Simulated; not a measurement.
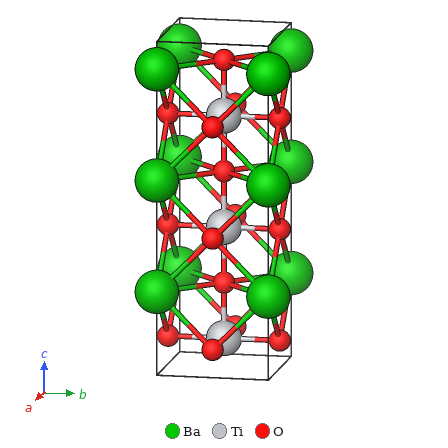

System: BaTiO₃, space group Pm-3m (No. 221). The picture shows the cell.

Structure:
```yaml
crystal:
  lattice:
    - [-3.99397, 0.00000, 0.00000]
    - [0.00000, -3.99397, 0.00000]
    - [0.00000, 0.00000, 11.98231]
  atoms:
    - { symbol: Ba, position: [0.00000, 0.00000, 0.91665] }
    - { symbol: Ba, position: [0.00000, 0.00000, 0.24998] }
    - { symbol: Ba, position: [0.00000, 0.00000, 0.58332] }
    - { symbol: Ti, position: [0.50000, 0.50000, 0.08332] }
    - { symbol: Ti, position: [0.50000, 0.50000, 0.41665] }
    - { symbol: Ti, position: [0.50000, 0.50000, 0.74998] }
    - { symbol: O, position: [0.50000, 0.50000, 0.24998] }
    - { symbol: O, position: [0.50000, 0.50000, 0.58332] }
    - { symbol: O, position: [0.50000, 0.50000, 0.91665] }
    - { symbol: O, position: [0.50000, 0.00000, 0.08332] }
    - { symbol: O, position: [0.50000, 0.00000, 0.41665] }
    - { symbol: O, position: [0.50000, 0.00000, 0.74998] }
    - { symbol: O, position: [0.00000, 0.50000, 0.08332] }
    - { symbol: O, position: [0.00000, 0.50000, 0.41665] }
    - { symbol: O, position: [0.00000, 0.50000, 0.74998] }
```

Calculation: rigid slide of a crystal across a plane by tilting cell vector c, one fault a cell, unrelaxed, by plane-wave density functional theory with PAW datasets, free energies less that of the undisturbed cell; scalar-relativistic. Level: r2SCAN, no spin polarisation.

- wave cutoff: 500 eV
- k mesh: 7×7×3
- occupations: Gaussian
- smearing width: 0.05 eV
- k shift: (0, 0, 0) (mesh steps)
- start: relaxed
- height of the cut: 0 (fraction of cell vector c)
- slip vector: (1, 0) (multiples of cell vectors a and b)

The points at slip 0.6, 0.7, 0.8 and 0.9 follow from computed ones by symmetry.

Predict the fault energy, shear traction and gap on the k mesh against slip. The slip takes the values 0.0, 0.1, 0.2, 0.3, 0.4, 0.5, 0.6, 0.7, 0.8, 0.9.

The highest fault energy among the points, the barrier to rigid slip along this vector, is 7220 mJ/m² at slip 0.5; no local minimum, hence no metastable fault, shows among the points. The shear traction goes from 0 GPa at slip 0.0 to −24 GPa at 0.9, not monotonically, with a high of 58 GPa at 0.3 and a low of −58 GPa at 0.7. The gap on the k mesh is zero at slip 0.5 and open elsewhere, at most 2.227 eV at 0.0. The spacing at cut is 2 Å.

| slip (fraction of the slip vector) | fault energy (mJ/m²) | shear traction (GPa) | gap on the k mesh (eV) |
| --- | --- | --- | --- |
| 0.0 | 0.0 | 0 | 2.227 |
| 0.1 | 481.4 | 24 | 2.020 |
| 0.2 | 1910.5 | 47 | 1.497 |
| 0.3 | 4061.1 | 58 | 0.856 |
| 0.4 | 6233.5 | 45 | 0.295 |
| 0.5 | 7224.3 | 0 | 0.000 |
| 0.6 | 6233.5 | −45 | 0.295 |
| 0.7 | 4061.1 | −58 | 0.856 |
| 0.8 | 1910.5 | −47 | 1.497 |
| 0.9 | 481.4 | −24 | 2.020 |

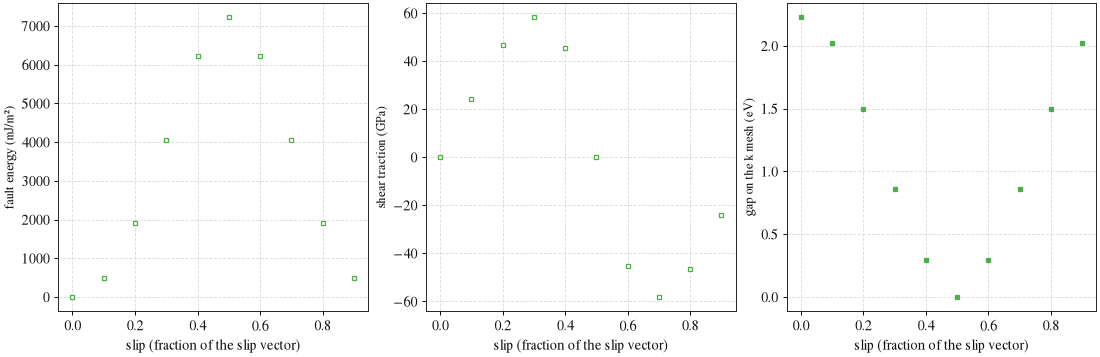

Keep in mind: gap closes along the scan on a mesh chosen for the insulator; no spin polarisation, a magnetic state may lie lower; odd k mesh can miss points on the zone edge.

Timing: 5 of the runs behind this (r2SCAN single point; inputs of 15 atoms) needed 20 s to 1.7 min of wall time each (median 83 s), on 2 threads of Arm Neoverse V1. Launch command: `dft run input.yaml --threads 2 --pin off --max-ram 5120MiB --backend cpu --events-out ev --progress --plain --runs-dir out`. The hosts were shared with other jobs. The program was a development build.
